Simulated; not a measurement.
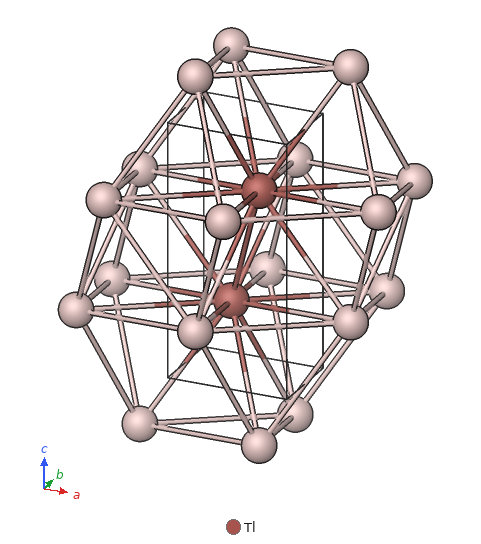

Tl, hexagonal close-packed (Mg type), space group P6₃/mmc (No. 194), a = 3.456 Å, b = 3.456 Å, c = 5.525 Å, α = 90.00°, β = 90.00°, γ = 120.00°. Ball-and-stick representation of a periodic structure, projected slightly off an axis. Thin lines show the conventional unit cell, with boundary atoms drawn in all their periodic places. Bonded atoms from the next cells complete the picture, in fainter colours. This one geometry was run with six functionals. The cell is a measured structure from the Crystallography Open Database.

Alike in all runs: unnamed code; potentials built-in PAW; cutoff 420 eV; k mesh 9 × 9 × 5 on the run's cell of 2 atoms; occupations fermi-dirac, width 0.05 eV; no spin polarisation; no spin-orbit coupling. All runs are metallic.

| level | pressure (GPa) |
| --- | --- |
| RPBE | 5.4 |
| PBEsol | 0.2 |
| revPBE | 4.8 |
| PBE | 3.4 |
| BLYP | ? |
| LDA | -1.6 |

> What does BLYP give?

Pressure 7.2 GPa. That is the highest pressure of all.

> Order the levels by the equilibrium volume that these pressures point to, smallest first.

LDA (-1.6 GPa), PBEsol (0.2 GPa), PBE (3.4 GPa), revPBE (4.8 GPa), RPBE (5.4 GPa), BLYP (7.2 GPa). A higher pressure at one volume points to a larger equilibrium volume, as long as the bulk moduli are alike; rows a few tenths of a GPa apart can't be told apart.

Caveat: spin-orbit coupling is left out, which matters for Tl, in volumes and forces too.

Wall time of the runs with 2 atoms in the input: PBE band structure, 3.7 s; LDA band structure, 3.8 s; PBEsol band structure, 3.8 s; revPBE band structure, 3.9 s; BLYP band structure, 3.9 s; RPBE band structure, 5.1 s. They ran on 2 threads of Arm Neoverse N1. This isn't a like-for-like benchmark. The hosts were shared, and the program was a development build.
